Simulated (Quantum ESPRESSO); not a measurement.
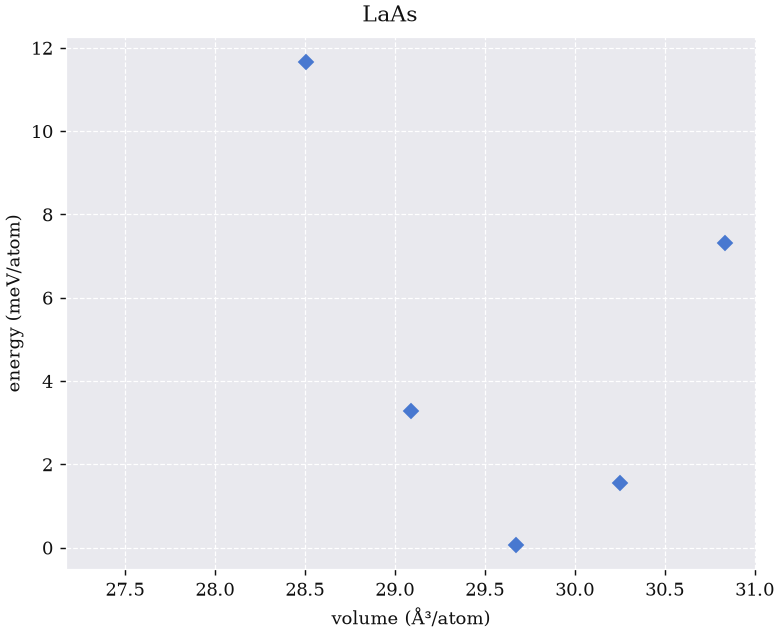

The picture above shows the energy against volume for LaAs, space group Fm-3m (No. 225).

Cell as given: a = 4.349 Å, b = 4.349 Å, c = 4.349 Å, α = 60.00°, β = 60.00°, γ = 60.00°; 2 atoms.

Computed with Quantum ESPRESSO 7.5: plane-wave DFT, no spin polarisation; energies at scaled volumes of the given cell, shape and fractions fixed, counted from the fit's minimum, third-order Birch-Murnaghan fit. Level: PBE.

- k mesh: 8×8×8
- occupations: Fermi–Dirac
- smearing width: 0.05 eV
- potentials: SSSP 1.3 efficiency PBE
- wave cutoff: 748.3 eV
- density cutoff: 5987 eV

The points at volume 27.34 Å³/atom and 27.93 Å³/atom are left out of the plot. What values does the calculation give there?

```tsv
volume (Å³/atom)	energy (meV/atom)
27.34	46.20
27.93	25.78
```

Time and hardware: a run of the PBE equation of state behind this (2 atoms in its input) took 8.5 min of wall time on one thread of Intel Xeon Platinum 8559C (Emerald Rapids). Launch command: `OMP_NUM_THREADS=1 pw.x -in pw.in > pw.out`. The host was shared with other jobs.
